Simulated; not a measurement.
**Geometry relaxation, with input and output: ZnSe (part 1 of 2)**

System: ZnSe (P6₃mc, 4 atoms in the cell).
Method: DFT, PBE, plane waves, PAW, spin-polarised.

The structure was made by swapping elements on the sites of another compound; it need not be a known phase.

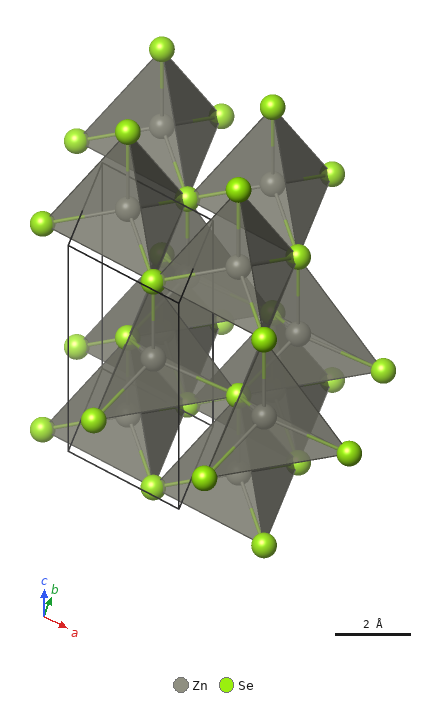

Fig. 1: The input geometry (polyhedral view of the cell of the calculation, repeated 2 × 2 × 1, seen at an oblique angle; polyhedra are completed across the faces of the cell). An atom can appear more than once, as a periodic image.

## The input
```yaml
crystal:
  lattice:
    - [4.0525392518, 0.0, 0.0]
    - [-2.0262696259, 3.5096019419, 0.0]
    - [0.0, 0.0, 6.652126519]
  atoms:
    - { symbol: Zn, position: [0.6666666667, 0.3333333333, 0.5031357081], spin: 1.0 }
    - { symbol: Zn, position: [0.3333333333, 0.6666666667, 0.0031357081], spin: 3.0 }
    - { symbol: Se, position: [0.6666666667, 0.3333333333, 0.8771742919], spin: 1.0 }
    - { symbol: Se, position: [0.3333333333, 0.6666666667, 0.3771742919], spin: 3.0 }
basis:
  ecutwfc: 420
kpoints:
  mp_grid: { grid: [12, 12, 4] }
hamiltonian:
  xc: pbe
scf:
  occupations: { method: gaussian, width: 0.02 }
output:
  forces: true
  eigenvalues: true
  stress: true
relax:
  adjacent_minimum: "off"
  f_tol: 0.01
  max_steps: 60
  cell: { stress_tol: 0.1 }
magnetization:
  spin_polarized: true
```

Hardware: 2 threads of AMD EPYC (Zen 3), 32 GiB of memory available, shared host.

Launched with:
```bash
dft run input.yaml --threads 2 --pin off --max-ram 5120MiB --backend cpu --events-out ev --progress --plain --runs-dir out
```

## What the program printed
```
Engine: dft, x86_64-unknown-linux-gnu
Pseudopotentials: kind: paw
Pseudopotential: Zn, paw, valence charge 12, recommended cutoff 420 eV (normal), Zn.paw
Pseudopotential: Se, paw, valence charge 16, recommended cutoff 420 eV (normal), Se.paw
Functional definition: PBE
  parameter kappa = 0.804
  parameter beta = 0.06672455060314922
  exchange = pbe_x(kappa = kappa, mu = beta*pi^2/3)
  correlation = pbe_c(beta = beta)
Crystal: 4 atoms, lattice volume = 94.612 Å³
Basis set: ecut = 420 eV, 1811 PW (Γ), exchange–correlation on 60×60×90 points (8 copies of the dense FFT grid, shifted against one another)
Bands: 39, of which v1, the nominal top of the filled ones, is band 28 counted from 1 (27 counted from 0)
Symmetry: 6 space group operations
Space group: P3m1 (ITA 156), of the structure as read, at distance tolerance 4.6e-5 Å
Magnetic group: BNS 156.49 (UNI 1279), of the structure as read, at distance tolerance 4.6e-5 Å
k-points: 69 of 576 (time reversal used)
Non-local potential: Zn, projectors of the file, l = 0: 2, l = 1: 2, l = 2: 3, l = 3: 1
Non-local potential: Se, projectors of the file, l = 0: 2, l = 1: 2, l = 2: 3, l = 3: 1
PAW form: soft (Blöchl's): semilocal exchange-correlation on the pseudo side does not see the compensation charge
PAW one-centre angular grid: Zn, 590 points (default); XC on 64 Gauss nodes
PAW one-centre angular grid: Se, 590 points (default); XC on 64 Gauss nodes
Initial density: superposition of atomic densities (chi_scale 0.1, normalization cell, long waves kept (reshape's long-wave potential 0.00 eV rms))
Starting moments: Σ|m| = 8 μB on 4 of 4 sites
Initial wavefunctions: pseudopotential atomic-orbital guess
Functional: x = pbe(κ = 0.804, μ = 0.2195149727645171), c = pbe(β = 0.06672455060314922)
SCF iter   1: F=—  HF=-17576.041749 eV  |F-HF|=—  |Δ(HF+E_count)|=         —  Δρ=2.08e-1 (↑1.86e-1 ↓2.08e-1)  dr2=1.83e0  dr2_m=3.32e1  M=0.000 μB ∫|m|=0.346 μB  β_m=0.30  ethr=3.10e-3  ⟨swp⟩=8.0  Hψ=24949  notcnv=0
preconditioner: auto → Resta (q_TF=auto, 2.500 Å⁻¹)  ε∞=3.7  [insulator: Δε(μ)=0.214 eV  Ē_g=13.920 eV  σ=0.020 eV  W_gap=1.00  n_scr=22 (ndim 8)  ℏωp=22.9 eV  f_vac=0.072  D(μ)=0.00/eV (n_scr^D=0)  ε∞_Penn≈3.7]
spin=Collinear: Resta preconditioning applied to the charge; magnetization (m = ρ↑ − ρ↓) channel mixes plain (no charge-response kernel on spin).
SCF iter   2: F=—  HF=-17577.432790 eV  |F-HF|=—  |Δ(HF+E_count)|=    1.39e0  Δρ=1.42e-1 (↑1.35e-1 ↓1.42e-1)  dr2=5.49e-1  dr2_m=1.64e1  M=0.000 μB ∫|m|=0.266 μB  β_m=0.30  ethr=3.10e-3  ⟨swp⟩=2.4  Hψ=9545  notcnv=0  defer=587
SCF iter   3: F=—  HF=-17578.166695 eV  |F-HF|=—  |Δ(HF+E_count)|=   7.34e-1  Δρ=9.80e-2 (↑9.80e-2 ↓9.60e-2)  dr2=7.02e-2  dr2_m=8.14e0  M=0.000 μB ∫|m|=0.204 μB  β_m=0.30  ethr=9.81e-4  ⟨swp⟩=2.6  Hψ=9000  notcnv=0  defer=596
SCF iter   4: F=—  HF=-17578.600506 eV  |F-HF|=—  |Δ(HF+E_count)|=   4.34e-1  Δρ=6.90e-2 (↑6.90e-2 ↓6.78e-2)  dr2=7.12e-3  dr2_m=4.05e0  M=0.000 μB ∫|m|=0.154 μB  β_m=0.30  ethr=1.25e-4  ⟨swp⟩=2.9  Hψ=10042  notcnv=0  defer=596
SCF iter   5: F=—  HF=-17578.828065 eV  |F-HF|=—  |Δ(HF+E_count)|=   2.28e-1  Δρ=4.90e-2 (↑4.90e-2 ↓4.76e-2)  dr2=4.79e-3  dr2_m=2.02e0  M=0.000 μB ∫|m|=0.117 μB  β_m=0.30  ethr=1.27e-5  ⟨swp⟩=2.0  Hψ=8719  notcnv=0  defer=596
SCF iter   6: F=—  HF=-17578.940421 eV  |F-HF|=—  |Δ(HF+E_count)|=   1.12e-1  Δρ=3.43e-2 (↑3.43e-2 ↓3.40e-2)  dr2=6.08e-4  dr2_m=1.01e0  M=0.000 μB ∫|m|=0.089 μB  β_m=0.30  ethr=8.55e-6  ⟨swp⟩=2.1  Hψ=8074  notcnv=0  defer=596
SCF iter   7: F=—  HF=-17578.997865 eV  |F-HF|=—  |Δ(HF+E_count)|=   5.74e-2  Δρ=2.43e-2 (↑2.39e-2 ↓2.43e-2)  dr2=1.89e-4  dr2_m=5.05e-1  M=0.000 μB ∫|m|=0.067 μB  β_m=0.30  ethr=1.09e-6  ⟨swp⟩=2.0  Hψ=9929  notcnv=0  defer=594
Mixer restart at iter 7: flushing history
spin-set hold released at iteration 7 (site moments contracting): the magnetisation degrees of freedom join the quasi-Newton model from the next iteration; the mixer history was flushed
SCF iter   8: F=—  HF=-17579.026365 eV  |F-HF|=—  |Δ(HF+E_count)|=   2.85e-2  Δρ=1.73e-2 (↑1.68e-2 ↓1.73e-2)  dr2=2.61e-4  dr2_m=2.53e-1  M=0.000 μB ∫|m|=0.051 μB  β_m=0.65  ethr=3.37e-7  ⟨swp⟩=2.0  Hψ=8465  notcnv=0  defer=594
SCF iter   9: F=—  HF=-17579.055710 eV  |F-HF|=—  |Δ(HF+E_count)|=   2.93e-2  Δρ=5.40e-4 (↑5.40e-4 ↓3.57e-4)  dr2=3.10e-4  dr2_m=5.18e-5  M=0.000 μB ∫|m|=0.007 μB  β_m=0.59  ethr=3.37e-7  ⟨swp⟩=2.8  Hψ=11302  notcnv=0  defer=594
SCF iter  10: F=—  HF=-17579.055602 eV  |F-HF|=—  |Δ(HF+E_count)|=   1.09e-4  Δρ=3.09e-4 (↑2.02e-4 ↓3.09e-4)  dr2=1.07e-4  dr2_m=1.58e-5  M=0.000 μB ∫|m|=0.004 μB  β_m=0.51  ethr=3.37e-7  ⟨swp⟩=2.6  Hψ=10115  notcnv=0  defer=587
SCF iter  11: F=—  HF=-17579.055531 eV  |F-HF|=—  |Δ(HF+E_count)|=   7.13e-5  Δρ=1.09e-4 (↑1.09e-4 ↓9.38e-5)  dr2=1.22e-6  dr2_m=8.38e-6  M=0.000 μB ∫|m|=0.003 μB  β_m=0.76  ethr=1.90e-7  ⟨swp⟩=2.0  Hψ=7022  notcnv=0  defer=587
SCF iter  12: F=—  HF=-17579.055542 eV  |F-HF|=—  |Δ(HF+E_count)|=   1.10e-5  Δρ=1.49e-5 (↑1.49e-5 ↓1.46e-5)  dr2=1.36e-7  dr2_m=1.70e-7  M=0.000 μB ∫|m|=0.001 μB  β_m=0.72  ethr=2.18e-9  ⟨swp⟩=2.0  Hψ=8621  notcnv=0  defer=587
SCF iter  13: F=—  HF=-17579.055542 eV  |F-HF|=—  |Δ(HF+E_count)|=   1.75e-7  Δρ=6.05e-6 (↑6.05e-6 ↓5.23e-6)  dr2=2.12e-8  dr2_m=2.33e-8  M=0.000 μB ∫|m|=0.000 μB  β_m=0.81  ethr=1.79e-10  ⟨swp⟩=10.2  Hψ=26958  notcnv=0
SCF iter  14: F=—  HF=-17579.055542 eV  |F-HF|=—  |Δ(HF+E_count)|=   8.11e-8  Δρ=1.90e-6 (↑1.90e-6 ↓1.43e-6)  dr2=6.36e-9  dr2_m=9.51e-10  M=0.000 μB ∫|m|=0.000 μB  β_m=0.86  ethr=3.79e-11  ⟨swp⟩=4.7  Hψ=17730  notcnv=0
SCF iter  15: F=-17579.055542 eV  HF=-17579.055542 eV  |F-HF|=8.43e-9  |Δ(HF+E_count)|=   1.08e-8  Δρ=1.58e-6 (↑1.42e-6 ↓1.58e-6)  dr2=5.55e-9  dr2_m=2.53e-11  M=0.000 μB ∫|m|=0.000 μB  ethr=1.14e-11  ⟨swp⟩=3.7  Hψ=14127  notcnv=0
WARN: the starting moments were not kept: the SCF closed with an absolute magnetisation of 6.8e-6 μB, where they sum to 8 μB in size (4 sites). That is at most 0.1 of that sum. Measured as dr2_m measures the in/out step, that magnetisation stands 4.5e-12 eV from none, at or under the dr2_threshold of 1.0e-7 eV: it is no larger than a step whose dr2_m would equal this threshold. The system may hold no moment; this SCF shows only that its start led to no more than that. To try another start: raise the starting moments (crystal.atoms[].spin, magnetization.per_species, magnetization.initial_magnetization, or on a non-collinear deck that types none of these the spinor_matrix: blocks that start its atoms; where the total moment is fixed, keep their sum and leave initial_magnetization as it is; typed ones take the place of any that the run laid by itself, positive ones on a crystal's lanthanoids without a Hubbard term where scf.initial_density.shell_occupations: [] is typed) or, if the notice of its spin-set hold's release reads "site moments contracting" or "site moments show no strong build", lengthen the hold (scf.mixing.spin_hold: { on: { confirm: 4 } }). Each may lead to a state that holds a moment. A second SCF, from the converged charge density, with the starting moments and any scf.initial_density.shell_occupations laid on it anew, would have followed, and was not run: the deck does not ask for one (magnetization.retry_lost_moments is false, the default). To let it run, set magnetization.retry_lost_moments: true and run the deck again, where that key's refused combinations let it; where memory then withholds it, that run's warning says so.
SCF 1 converged in 15 iterations: F = -17579.055542 eV  dr2 = 5.55e-9
  greatest PAW one-centre occupation: 1.000 electrons in one spin orbital (limit 2), on the Se atom at site 2 (counted from 0), in its partial waves of l = 2
relax step   1: F+E_penalty+E_count = -17579.05554190 eV  Δ(F+E_penalty+E_count) = +0.000e0 eV  max|allowed force component| = 1.019e-2 eV/Å  Δτ_max = 0.0000 Å  P = -0.184 GPa  Ω = 94.612 Å³  (15 SCF iters, dr2 threshold 1.00e-7 eV, accepted)
Crystal: 4 atoms, lattice volume = 94.365 Å³
Initial density: handed on by an earlier stage of this run
Starting moments: Σ|m| = 8 μB on 4 of 4 sites; this step starts from the density that it was given
Initial wavefunctions: those handed on with the density
iter 1 solved again at ethr=1.59e-8 eV; its pass at ethr=3.10e-3 eV (dr2=8.91e-6 eV) is discarded
SCF iter   1: F=—  HF=-17579.055758 eV  |F-HF|=—  |Δ(HF+E_count)|=         —  Δρ=3.85e-4 (↑3.76e-4 ↓3.85e-4)  dr2=9.39e-6  dr2_m=1.23e-4  M=0.000 μB ∫|m|=0.002 μB  β_m=0.30  ethr=1.59e-8  ⟨swp⟩=2.2  Hψ=25057  notcnv=0
preconditioner: auto → Resta (q_TF=auto, 2.501 Å⁻¹)  ε∞=4.1  [insulator: Δε(μ)=1.183 eV  Ē_g=12.984 eV  σ=0.020 eV  W_gap=1.00  n_scr=22 (ndim 8)  ℏωp=22.9 eV  f_vac=0.123  D(μ)=0.00/eV (n_scr^D=0)  ε∞_Penn≈4.1]
spin=Collinear: Resta preconditioning applied to the charge; magnetization (m = ρ↑ − ρ↓) channel mixes plain (no charge-response kernel on spin).
SCF iter   2: F=—  HF=-17579.055782 eV  |F-HF|=—  |Δ(HF+E_count)|=   2.37e-5  Δρ=2.67e-4 (↑2.67e-4 ↓2.67e-4)  dr2=4.98e-6  dr2_m=6.07e-5  M=0.000 μB ∫|m|=0.001 μB  β_m=0.65  ethr=1.59e-8  ⟨swp⟩=1.7  Hψ=5714  notcnv=0
SCF iter   3: F=—  HF=-17579.055808 eV  |F-HF|=—  |Δ(HF+E_count)|=   2.55e-5  Δρ=2.22e-5 (↑2.22e-5 ↓1.77e-5)  dr2=1.05e-6  dr2_m=5.25e-8  M=0.000 μB ∫|m|=0.000 μB  β_m=0.55  ethr=8.89e-9  ⟨swp⟩=2.0  Hψ=7866  notcnv=0
SCF iter   4: F=—  HF=-17579.055807 eV  |F-HF|=—  |Δ(HF+E_count)|=   5.64e-7  Δρ=9.91e-6 (↑7.19e-6 ↓9.91e-6)  dr2=2.04e-7  dr2_m=3.01e-8  M=0.000 μB ∫|m|=0.000 μB  β_m=0.77  ethr=1.88e-9  ⟨swp⟩=2.0  Hψ=7589  notcnv=0
iter 5 did not close the SCF: its close was put off for a magnetic moment that had not settled (scf_convergence_deferred on its scf_iter line)
SCF iter   5: F=-17579.055807 eV  HF=-17579.055807 eV  |F-HF|=3.53e-8  |Δ(HF+E_count)|=   1.30e-7  Δρ=2.51e-6 (↑2.23e-6 ↓2.51e-6)  dr2=3.22e-8  dr2_m=1.04e-9  M=0.000 μB ∫|m|=0.000 μB  β_m=0.89  ethr=1.97e-10  ⟨swp⟩=3.9  Hψ=15251  notcnv=0
SCF iter   6: F=-17579.055807 eV  HF=-17579.055807 eV  |F-HF|=3.43e-9  |Δ(HF+E_count)|=   3.93e-8  Δρ=6.32e-7 (↑5.67e-7 ↓6.32e-7)  dr2=2.19e-9  dr2_m=2.41e-11  M=0.000 μB ∫|m|=0.000 μB  ethr=5.76e-11  ⟨swp⟩=2.3  Hψ=15290  notcnv=0
the starting moments were not kept: the SCF closed with an absolute magnetisation of 2.2e-6 μB, where they sum to 8 μB in size (4 sites). That is at most 0.1 of that sum. Measured as dr2_m measures the in/out step, that magnetisation stands 6.6e-13 eV from none, at or under the dr2_threshold of 1.1e-7 eV: it is no larger than a step whose dr2_m would equal this threshold.
SCF 2 converged in 6 iterations: F = -17579.055807 eV  dr2 = 2.19e-9
  greatest PAW one-centre occupation: 1.000 electrons in one spin orbital (limit 2), on the Se atom at site 3 (counted from 0), in its partial waves of l = 2
relax step   2: F+E_penalty+E_count = -17579.05580711 eV  Δ(F+E_penalty+E_count) = -2.652e-4 eV  max|allowed force component| = 5.207e-3 eV/Å  Δτ_max = 0.0003 Å  P = -0.037 GPa  Ω = 94.365 Å³  energy of the carried Pulay correction = +7.841e-5 eV  (6 SCF iters, dr2 threshold 1.11e-7 eV, accepted)
Initial wavefunctions: pseudopotential atomic-orbital guess (no wavefunctions were taken with the density)
iter 1 solved again at ethr=2.03e-7 eV; its pass at ethr=3.10e-3 eV (dr2=1.14e-4 eV) is discarded
```

Timing: the run behind this (4 atoms in its input) took 63 s of wall time on 2 threads of AMD EPYC 7R43 (Zen 3). The machine was shared, so the time is rough. The program was a development build.
